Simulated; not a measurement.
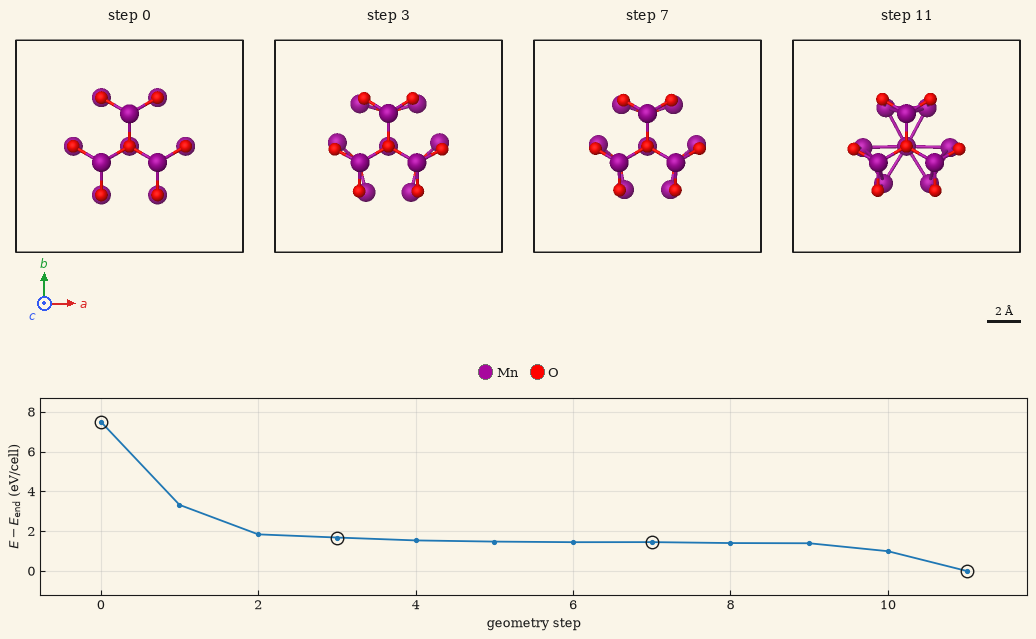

Frames of a relaxation of a wire of composition MnO, marked on the history of the run. Style: ball-and-stick. Shown: the cell of the calculation, with the vacuum cut short (origin shifted), along the c axis.

Case: wire along [0 0 1], 20 atoms a period.

Level of theory: DFT PBE, scalar-relativistic, plane waves, PAW.

The input:
```yaml
crystal:
  lattice:
    - [15.9, 0.0, 0.0]
    - [0.0, 15.2, 0.0]
    - [0.0, 0.0, 5.4147279752]
  atoms:
    - { symbol: Mn, position: [0.3920277101, 0.3043740446, 0.9999365847], spin: 4.38 }
    - { symbol: Mn, position: [0.2840554202, 0.5, 0.9999365847], spin: 4.38 }
    - { symbol: Mn, position: [0.6079722899, 0.3043740446, 0.9999365847], spin: 4.38 }
    - { symbol: Mn, position: [0.5, 0.5, 0.9999365847], spin: 4.38 }
    - { symbol: Mn, position: [0.3920277101, 0.6956259554, 0.9999365847], spin: 4.38 }
    - { symbol: Mn, position: [0.7159445798, 0.5, 0.9999365847], spin: 4.38 }
    - { symbol: Mn, position: [0.6079722899, 0.6956259554, 0.9999365847], spin: 4.38 }
    - { symbol: Mn, position: [0.3920277101, 0.4347913482, 0.4999365847], spin: 4.38 }
    - { symbol: Mn, position: [0.6079722899, 0.4347913482, 0.4999365847], spin: 4.38 }
    - { symbol: Mn, position: [0.5, 0.6304173036, 0.4999365847], spin: 4.38 }
    - { symbol: O, position: [0.3920277101, 0.3043740446, 0.3864934153], spin: 0.3 }
    - { symbol: O, position: [0.2840554202, 0.5, 0.3864934153], spin: 0.3 }
    - { symbol: O, position: [0.6079722899, 0.3043740446, 0.3864934153], spin: 0.3 }
    - { symbol: O, position: [0.5, 0.5, 0.3864934153], spin: 0.3 }
    - { symbol: O, position: [0.3920277101, 0.6956259554, 0.3864934153], spin: 0.3 }
    - { symbol: O, position: [0.7159445798, 0.5, 0.3864934153], spin: 0.3 }
    - { symbol: O, position: [0.6079722899, 0.6956259554, 0.3864934153], spin: 0.3 }
    - { symbol: O, position: [0.3920277101, 0.4347913482, 0.8864934153], spin: 0.3 }
    - { symbol: O, position: [0.6079722899, 0.4347913482, 0.8864934153], spin: 0.3 }
    - { symbol: O, position: [0.5, 0.6304173036, 0.8864934153], spin: 0.3 }
basis:
  ecutwfc: 420
kpoints:
  mp_grid: { grid: [1, 1, 10] }
hamiltonian:
  xc: pbe
scf:
  occupations: { method: gaussian, width: 0.05 }
  lower_state_search: "off"
output:
  forces: true
  stress: true
  eigenvalues: true
  populations: true
  write_density: true
  write_potential: true
  elf: true
  volumetric_format: npy
magnetization:
  spin_polarized: true
relax:
  adjacent_minimum: "off"
  f_tol: 0.02
  max_steps: 45
  cell: { fix: [a, b, alpha, beta, gamma], stress_tol: 0.03 }
```

Run as
```bash
dft run input.yaml --threads 4 --pin off --max-ram 9216MiB --backend cpu --events-out ev --progress --plain --runs-dir out
```

> Describe the path.

The run was cut off at its time limit before the relaxation converged, so the last structure is only a point on the way. After 11 geometry steps the energy has fallen by 7.507 eV per cell of the calculation. Largest force component: 2.3 eV/Å at the start, 0.81 eV/Å at the end. The largest moves relative to the structure's centre, 0.86 Å, are those of Mn1, Mn2, Mn3, Mn5, Mn6 and Mn7. By element the largest moves are Mn 0.86 Å, O 0.44 Å. Along the periodic axis the drawn cell goes c 5.415 → 5.667 Å (+4.7 %). Among the contacts that change: Mn1–Mn2 3.434 → 2.524 Å, Mn2–Mn8 3.356 → 2.593 Å, Mn1–Mn8 3.356 → 2.595 Å, Mn1–Mn4 3.434 → 2.673 Å. New near contacts form: Mn1–Mn2 (3.43 → 2.52 Å), Mn1–Mn4 (3.43 → 2.67 Å), Mn1–Mn8 (3.36 → 2.60 Å), Mn2–Mn4 (3.43 → 2.67 Å). Among the angles between lasting bonds that change: O13–Mn3–O19 107.2° → 146.0°, Mn4–O19–Mn6 111.6° → 74.4°, Mn4–O20–Mn5 111.6° → 74.5°. The run took 34 min on 4 threads of AMD EPYC 7R43 64-Core Processor (Zen 3), on a shared host, peak memory 4.7 GiB. From step 0 to 3: Mn atoms move most (0.40 Å), energy −5.827 eV per cell of the calculation. From step 3 to 7: Mn atoms move most (0.20 Å), energy −0.231 eV per cell of the calculation. From step 7 to 11: Mn atoms move most (0.41 Å), energy −1.449 eV per cell of the calculation.

```
step  E − E(0), meV/atom  largest force component, eV/Å
   0                0.00                         2.2854
   1             -209.23                         1.4316
   2             -283.35                         1.1266
   3             -291.33                         0.4133
   4             -298.58                         0.1608
   5             -301.56                         0.2587
   6             -303.02                         0.5165
   7             -302.86                         0.2657
   8             -305.22                         0.0886
   9             -305.73                         0.3595
  10             -325.70                         1.1821
  11             -375.33                         0.8137
```
